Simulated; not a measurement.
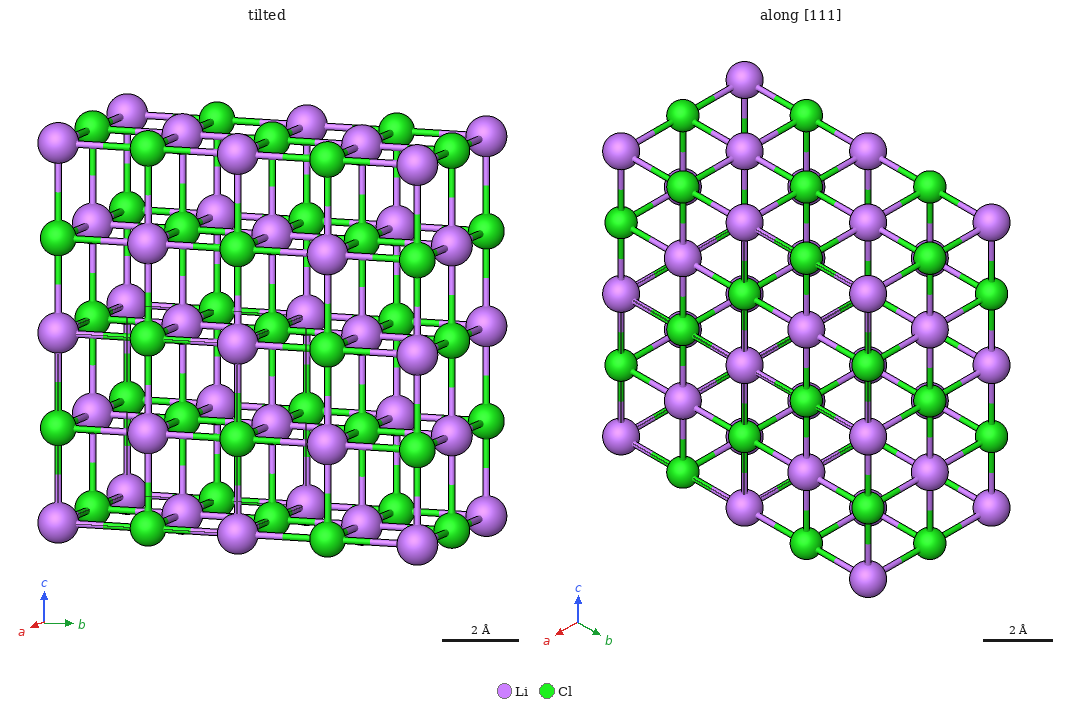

A ball-and-stick rendering, viewed slightly off an axis and along [111]. A block of 1×2×2 cells is shown, with one conventional unit cell in solid outline.

Composition: LiCl. The symmetry is that of Fm-3m (No. 225), on a face-centred cubic lattice. This arrangement goes by the name rock salt (NaCl type). In the cell are 4 Li, 4 Cl, which makes 4 formula units. About every Li there are six Cl in an octahedral arrangement at about 2.5 Å. The neighbours of Cl are six Li in an octahedral arrangement at about 2.5 Å. The bonds build a three-dimensional framework.

The structure was taken from a structure as deposited in the Crystallography Open Database. The cell was then strained or its atoms displaced on purpose. It went into a calculation with the program.

The PBE single point behind this (2 atoms in its input) needed 3.7 s (wall time) on one thread (processor not recorded). The program was a development build.
